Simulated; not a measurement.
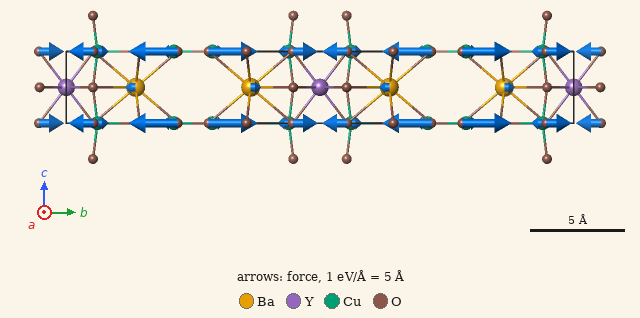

Starting geometry of solid Ba₂YCu₄O₈ (set up in Cmmm) with the computed forces as blue arrows. The picture is a ball-and-stick view of the conventional cell (2 times the calculation's cell), seen along the a axis. Lengths and directions refer to the drawn axes.

All numbers below come from an electronic-structure code, DFT, PBE, plane-wave PAW, default files, scalar-relativistic. Settings: plane-wave cutoff 420 eV; k-point mesh 12 × 12 × 12; occupations fermi dirac; smearing width 0.05 eV; no spin polarisation; atoms relaxed in a fixed cell; force threshold 0.02 eV/Å; at most 60 steps.

Q: Is this structure relaxed? If not, where do the atoms go?

A: It isn't relaxed: the largest force vector, on O atoms, is 0.53 eV/Å. The atoms end up moving mostly along the starting forces (cosine between the two patterns 0.90). Over 5 accepted moves (6 points after the start) the energy falls by 34.3 meV per cell of the calculation. The largest force component goes from 0.53 to 0.0012 eV/Å. The line search rejected the trial step at point 1 of the run, counted from 0. The largest moves, 0.041 Å, are those of O atoms. Largest moves by element: O 0.041 Å, Cu 0.020 Å, Ba 0.016 Å. Y stays in place. The lattice vectors keep their values. Among the contacts that change: Cu–O 1.854 → 1.887 Å, Ba–Cu 3.407 → 3.385 Å, O–Y 2.408 → 2.388 Å, Ba–O 2.952 → 2.934 Å. Bond angles that change, for instance: Cu–O–Cu 167.8° → 164.7°, O–Cu–O 167.8° → 164.7°, Cu–O–Cu 168.6° → 171.5°. The space group stays Cmmm (No. 65). Cost: 6.6 min on 4 threads of Intel(R) Xeon(R) 6975P-C (Granite Rapids), on a shared host, peak memory 4.2 GiB.
